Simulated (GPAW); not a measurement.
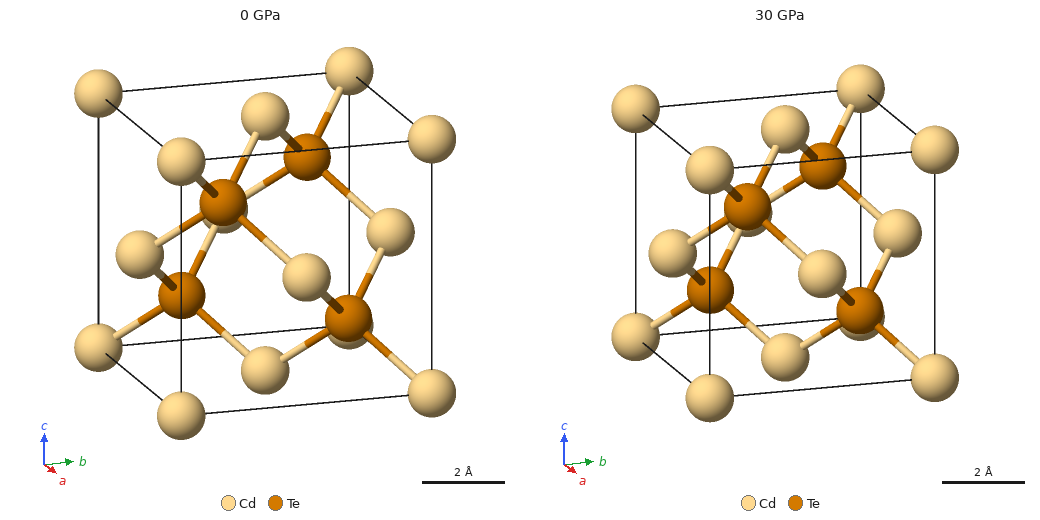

CdTe, zinc blende type, space group F-43m (No. 216), relaxed (cell and atoms) under a series of hydrostatic pressures; the conventional cell is drawn at the lowest and the highest, to one scale (sticks follow a distance rule). The start was a structure as deposited in the Crystallography Open Database.

Alike in all runs: GPAW 26.7.0; functional PBEsol; potentials PAW data sets generated in the run's folder for this functional; cutoff 600 eV; k mesh 7 × 7 × 7 on the run's cell of 2 atoms; occupations fermi-dirac, width 0.05 eV; no spin polarisation; no spin-orbit coupling.

| pressure (GPa) | volume (Å³/atom) | a (Å) |
| --- | --- | --- |
| 0.0 | 33.828 | 6.468 |
| 2.0 | 32.427 | 6.378 |
| 5.0 | ? | ? |
| 10.0 | 28.809 | 6.131 |
| 20.0 | 26.185 | 5.939 |
| 30.0 | 24.425 | 5.803 |

Question: What equation of state do the given rows imply, and what volume does it predict for the missing row?

Answer: The fit gives V0 = 33.85 Å³/atom, B0 = 42 GPa and B0′ = 4.7, which puts the volume at 5.0 GPa at 30.81 Å³/atom. The run gave volume 30.805 Å³/atom; a 6.270 Å.

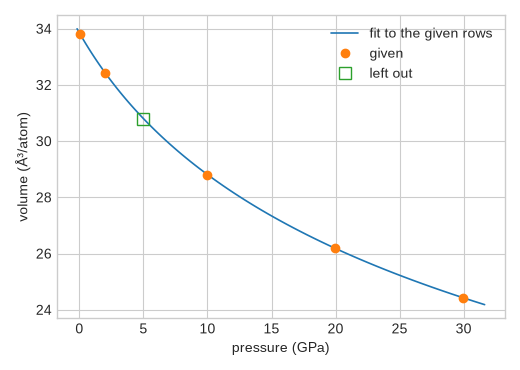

Volume against pressure, with the fit. The structure was kept in its own symmetry, so a change to another phase within this range wouldn't be seen. The gaps aren't listed, since this mesh can miss the band edges.

Caveat: later steps reuse the first step's grids.

Cost: 6 timed runs behind this (PBEsol cell relaxation; inputs of 2 atoms) took 41 to 59 s of wall time each (median 56 s), on one thread of Arm Neoverse V2. The hosts were shared with other jobs, which can slow a run.
